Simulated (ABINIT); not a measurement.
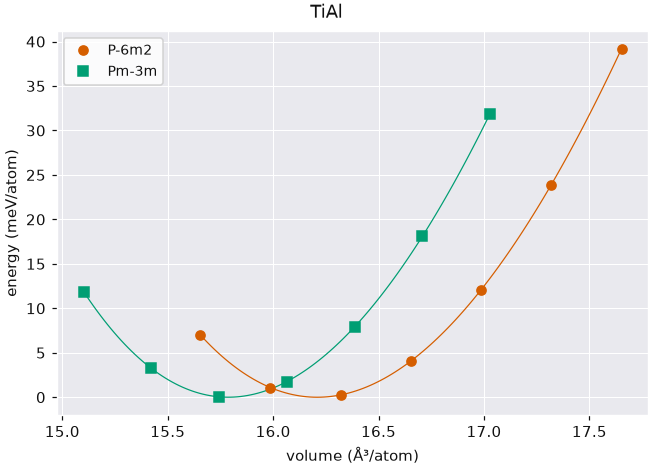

Plotted: energy against volume, with one curve for each structure, for TiAl. Each energy curve has its own zero, so the curves don't rank the structures.

Computed with ABINIT 10.8.3: plane-wave DFT, no spin polarisation; energies at scaled volumes of the given cell, shape and fractions fixed, counted from the fit's minimum, third-order Birch-Murnaghan fit. Level: PBEsol.

- occupations: Fermi–Dirac
- smearing width: 0.05 eV

Settings that differ: P-6m2: wave cutoff 1140 eV, k mesh 11×11×6, potentials PseudoDojo-NC-SR-PBEsol-v0.4.1-standard; Pm-3m: wave cutoff 408 eV, k mesh 8×8×8, potentials JTH-PAW-PBE-v2.0.

Give the values behind the plot as a table.

P-6m2:
```tsv
volume (Å³/atom)	energy (meV/atom)
15.65	7.02
15.99	1.09
16.32	0.26
16.65	4.07
16.99	12.09
17.32	23.92
17.65	39.19
```

Pm-3m:
```tsv
volume (Å³/atom)	energy (meV/atom)
15.10	11.88
15.42	3.25
15.74	0.06
16.06	1.75
16.39	7.87
16.71	18.11
17.03	31.86
```

Keep in mind: pressures at fixed basis lie under the slope of the energies; the atomic fractions, and in a volume scan the shape, are frozen while scaling, which makes layered, chain and framework solids too stiff.

Run times: of two timed runs behind this (PBEsol equation of state; inputs of 2 atoms), the shorter took 70 s of wall time and the longer 8.3 min, on one thread of Arm Neoverse V1. Launch command: `abinit run.abi > log 2>&1`. The hosts were shared with other jobs.
